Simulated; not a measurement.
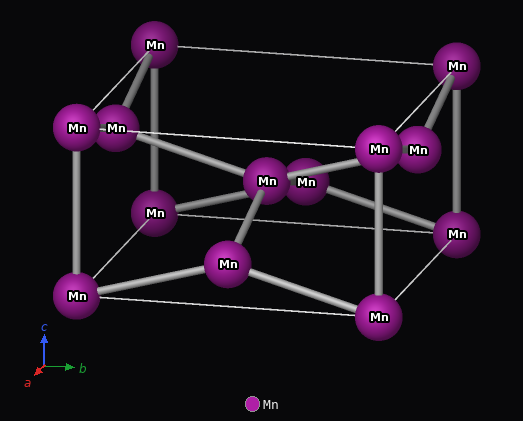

Ball-and-stick drawing of the structure, looking slightly off an axis. Thin lines show the conventional unit cell, with boundary atoms drawn in all their periodic places.

### How many atoms does the cell contain?

4 (manganese), counting shared atoms by their share.

### Lattice type?

Body-centred tetragonal.

### What space-group symmetry does the structure have?

I4_1/amd (No. 141), with Mn on 4a.

### What is the name of this structure type?

Β-tin type.

### Does the bonding give isolated units, chains, sheets or a framework?

The bonds build a three-dimensional framework.

Provenance: a structure listed in the Materials Project. Earlier steps of the study may have refined or changed the cell and positions. It went into a calculation with the program.

At this level of theory the cell isn't at rest (stretched, at -24 GPa), so its distances can differ from those at equilibrium, the more so the softer the solid.

Time and hardware: the PBE single point behind this (2 atoms in its input) took 2.3 s (wall time) on one thread (processor not recorded). Launch command: `dft run input.yaml --threads 1 --pin off --max-ram 1331MiB --backend cpu --events-out ev --progress --plain --runs-dir out`. The program was a development build.
